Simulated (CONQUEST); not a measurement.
# Run report: TiAl, single-point calculation at one volume of an equation of state

System: TiAl (Pm-3m, 2 atoms in the cell).
Method: Kohn-Sham DFT of a periodic cell, PBEsol, PseudoDojo NC PBEsol, no spin polarisation (CONQUEST 1.3).

The structure derives from a Materials Project entry. It belongs to a series of runs on one base structure; here: volume scaled by 1.04.

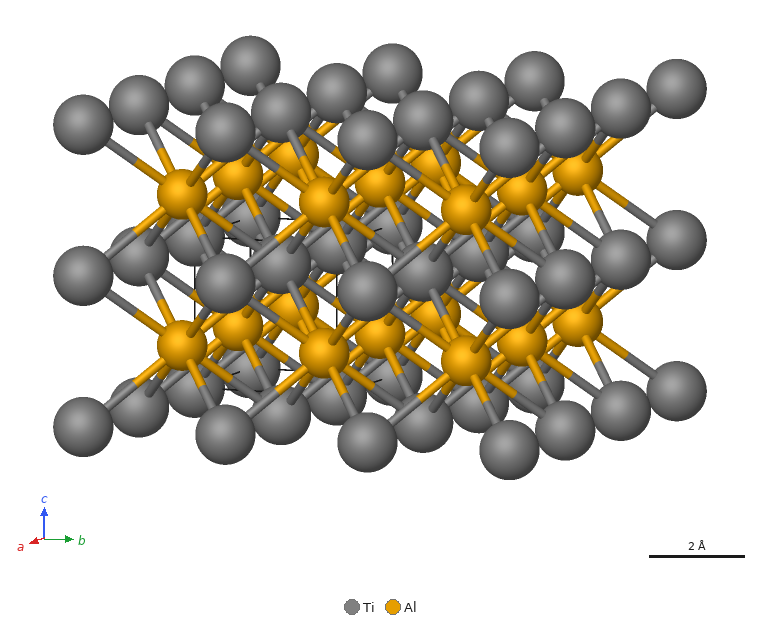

Figure 1. The input geometry (ball-and-stick view of the cell of the calculation, repeated 3 × 3 × 2, seen slightly off an axis). Near neighbours in the crystal (not all of them lie inside the picture): Ti has 8 Al at 2.79 Å; Al has 8 Ti at 2.79 Å.

**Key numbers**

```csv
quantity,value
outcome,converged
space group (tolerance 0.01 Å),Pm-3m (221)
electrons treated,15
free energy,−1676.9571 eV
Fermi energy,−6.838 eV
gap on the k-point mesh,none (metallic)
pressure,−4.32 GPa
largest force (length of the vector),under 0.001 eV/Å
hardware,"1 thread of Intel Xeon @ 2.50GHz (Skylake/Cascade Lake), 32 GiB of memory available, shared host"
wall time,2.6 min
peak memory,0.66 GiB
```

**The input**
```
IO.Title TiAl
IO.Coordinates coords.dat
IO.FractionalAtomicCoords T
IO.Iprint 2
IO.Iprint_init 1
General.NumberOfSpecies 2
General.PseudopotentialType hamann
AtomMove.TypeOfRun static
AtomMove.FullStress T
Grid.PointsAlongX 36
Grid.PointsAlongY 36
Grid.PointsAlongZ 36
DM.SolutionMethod diagon
Diag.MPMesh T
Diag.GammaCentred T
Diag.MPMeshX 8
Diag.MPMeshY 8
Diag.MPMeshZ 8
Diag.kT 0.00183747
minE.SCTolerance 1e-6
SC.MaxIters 100
IO.AtomChargeOutput T
%block ChemicalSpeciesLabel
1 47.880 Ti
2 26.980 Al
%endblock
```

Command:
```bash
OMP_NUM_THREADS=1 Conquest
```

**What the program printed**
```
Simulation cell dimensions:     6.0866 a0 x     6.0866 a0 x     6.0866 a0

      Atomic coordinates (a0)
         Atom         X         Y         Z  Species
            1    0.0000    0.0000    0.0000        1
            2    3.0433    3.0433    3.0433        2

         Monkhorst-Pack mesh:   8 x   8 x   8 gamma-centred
        This calculation includes non-local pseudopotentials,
         with a maximum core radius of      8.23709393

    Job title: TiAl
    Job to be run: static calculation

    Ground state search:
      Support functions represented with PAO basis
      1:1 PAO to SF mapping
      Non-spin-polarised electrons
      Solving for the K matrix using diagonalisation
      Using Fermi-Dirac smearing

    Integration grid size:     36 x   36 x   36

    Integration grid spacing:  0.169 a0 x 0.169 a0 x 0.169 a0

    Number of species:  2
    --------------------------------------------------------
    |   #  mass (au)  Charge (e)  SF Rad (a0)  NSF  Label  |
    --------------------------------------------------------
    |   1     47.880      12.000        8.454   19  Ti     |
    |   2     26.980       3.000        8.454   13  Al     |
    --------------------------------------------------------
          SCF tolerance:                 0.00000100
          SCF iterations:               100

    LibXC version:  6. 2. 2
    Using the GGA functional Perdew, Burke & Ernzerhof SOL
    Using the GGA functional Perdew, Burke & Ernzerhof SOL

           radial cut-off to be used is taken to be max PAO cut-off radius for this species:    8.226919

           greatest ang. mom. for making density from PAOs:  2

           radial cut-off to be used is taken to be max PAO cut-off radius for this species:    8.237094

           greatest ang. mom. for making density from PAOs:  2
    Minimum blocs/proc is      729. Maximum blocs/proc is      729
    set_atom_dens: In set_atomic_density, electrons :      15.000000000000
 matrix_size & matrix_size_padH =           32          32

    Screened ion int: energy:     -46.970743857279 Ha

    new_SC_potl: Starting.  Tolerance:  0.10000E-05

    PulayMixSC: Starting Pulay mixing, A_up =  0.500 A_dn =  0.500
    PulayMixSC: Spin non-polarised calculation.
          Harris-Foulkes Energy            :       -61.631264361609510 Ha
          GroundState Energy (E-(1/2)TS)   :       -61.631662656298516 Ha
          Free Energy (E-TS)               :       -61.632060950987515 Ha
          DFT Total Energy                 :       -61.618654879240914 Ha
          Total number of electrons        :        14.999999999999989
    PulayMixSC: Pulay iteration     1 residual:              0.45219E-02
          Harris-Foulkes Energy            :       -61.628515818279297 Ha
          GroundState Energy (E-(1/2)TS)   :       -61.628938425907528 Ha
          Free Energy (E-TS)               :       -61.629361033535758 Ha
          DFT Total Energy                 :       -61.620618092000640 Ha
          Total number of electrons        :        15.000022611167372
    PulayMixSC: Pulay iteration     2 residual:              0.29186E-02
          Harris-Foulkes Energy            :       -61.626531479585822 Ha
          GroundState Energy (E-(1/2)TS)   :       -61.626969385979365 Ha
          Free Energy (E-TS)               :       -61.627407292372901 Ha
          DFT Total Energy                 :       -61.625480671230399 Ha
          Total number of electrons        :        15.000030504601034
    PulayMixSC: Pulay iteration     3 residual:              0.13187E-02
          Harris-Foulkes Energy            :       -61.626160444926803 Ha
          GroundState Energy (E-(1/2)TS)   :       -61.626603744679201 Ha
          Free Energy (E-TS)               :       -61.627047044431599 Ha
          DFT Total Energy                 :       -61.626131678780368 Ha
          Total number of electrons        :        15.000044169443610
    PulayMixSC: Pulay iteration     4 residual:              0.19456E-03
          Harris-Foulkes Energy            :       -61.626151505374231 Ha
          GroundState Energy (E-(1/2)TS)   :       -61.626594284846405 Ha
          Free Energy (E-TS)               :       -61.627037064318579 Ha
          DFT Total Energy                 :       -61.626151115002941 Ha
          Total number of electrons        :        15.000044717446979
    PulayMixSC: Pulay iteration     5 residual:              0.18650E-04
          Harris-Foulkes Energy            :       -61.626151264146152 Ha
          GroundState Energy (E-(1/2)TS)   :       -61.626593971224374 Ha
          Free Energy (E-TS)               :       -61.627036678302588 Ha
          DFT Total Energy                 :       -61.626151227919038 Ha
          Total number of electrons        :        15.000045306639484
    PulayMixSC: Pulay iteration     6 residual:              0.54500E-05
          Harris-Foulkes Energy            :       -61.626151140625723 Ha
          GroundState Energy (E-(1/2)TS)   :       -61.626593854870144 Ha
          Free Energy (E-TS)               :       -61.627036569114566 Ha
          DFT Total Energy                 :       -61.626151140625709 Ha
          Total number of electrons        :        15.000044647646121
    PulayMixSC: Pulay iteration     7 residual:              0.32362E-07
    PulayMixSC: Reached SCF tolerance of  0.32362E-07 after      7 iterations
      | Number of electrons      =        15.000045
      |* band energy as 2Tr[K.H] =       -15.999093164199204 Ha
      |  screened ion-ion energy =       -46.970743857279203 Ha
      |  Ha correction           =         0.286927167570285 Ha
      |  XC correction           =         1.056758832063519 Ha
      | GS Energy as E-(1/2)TS   =       -61.626593854870144 Ha
      | Free Energy as E-TS      =       -61.627036569114566 Ha
      |* Harris-Foulkes energy   =       -61.626151140625723 Ha
      |* DFT total energy        =       -61.626151140625709 Ha
      |  estimated accuracy      =        -0.000000000000014 Ha

    force: Forces on atoms (Ha/a0)
    force:  Atom   X              Y              Z
    force:     1  -0.0000000000  -0.0000000000  -0.0000000000
    force:     2  -0.0000000000  -0.0000000000  -0.0000000000

    force: Maximum force :        0.00000000(Ha/a0) on atom         1 in z direction
    force: Force Residual:        0.00000000 Ha/a0
    force: Total stress:          4.32479029    -0.00000000     0.00000000 GPa
                            -0.00000000     4.32479029     0.00000000
                             0.00000000     0.00000000     4.32479029
    force: Average pressure:     -4.32479029 GPa

    force: Finished force
    get_E_and_F: Change in energy during last step of electronic optimisation:  0.12352E-06

    BIBLIOGRAPHY: Please consider citing the following references in the conquest.bib file

    CONQUEST:         Bowler2002pt, Miyazaki2004, Nakata2020
    Basis:            Bowler2019
    DM:               Bowler:2006xr
    Pseudopotentials: Hamann2013, Bowler2019
    XC references from LibXC:
```

**File coords.dat**
```
    6.0866162044     0.0000000000     0.0000000000
    0.0000000000     6.0866162044     0.0000000000
    0.0000000000     0.0000000000     6.0866162044
2
  0.0000000000   0.0000000000   0.0000000000 1 T T T
  0.5000000000   0.5000000000   0.5000000000 2 T T T
```
